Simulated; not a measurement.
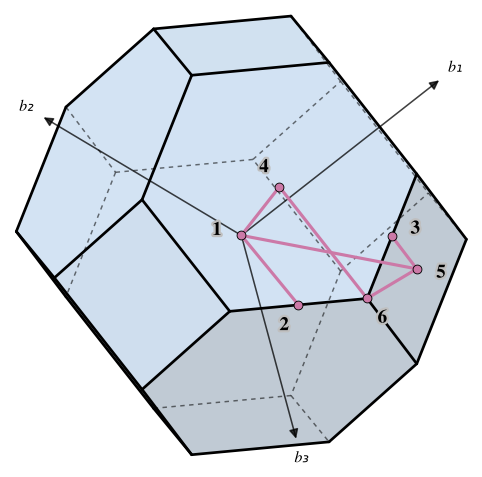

For SiC, the end point of a relaxation with the program, DFT PBEsol, scalar-relativistic, plane waves, PAW: the first Brillouin zone of a face-centred cubic lattice (cF; extended symbol cF2) is drawn with its special points numbered. Symmetry computed with spglib at a tolerance of 0.002 Å; standard conventional cell.

a = 4.357 Å, b = 4.357 Å, c = 4.357 Å, α = 90.00°, β = 90.00°, γ = 90.00°.

Labels and path follow the convention of Hinuma et al. (2017), as computed by seekpath; the arrows show the directions of the reciprocal primitive vectors b₁, b₂, b₃, in which coordinates are given.

### Give the label and coordinates of each numbered point.

```
no.  label      coordinates
  1      Γ        (0, 0, 0)
  2      K  (3/8, 3/8, 3/4)
  3      U  (5/8, 1/4, 5/8)
  4      L  (1/2, 1/2, 1/2)
  5      X    (1/2, 0, 1/2)
  6      W  (1/2, 1/4, 3/4)
```

Run time: a run of the PBEsol cell relaxation behind this (2 atoms in its input) needed 4.7 s of wall time on one thread of Arm Neoverse V2, with a peak memory of 0.34 GiB. The host was shared, so the time is rough. The program was a development build.
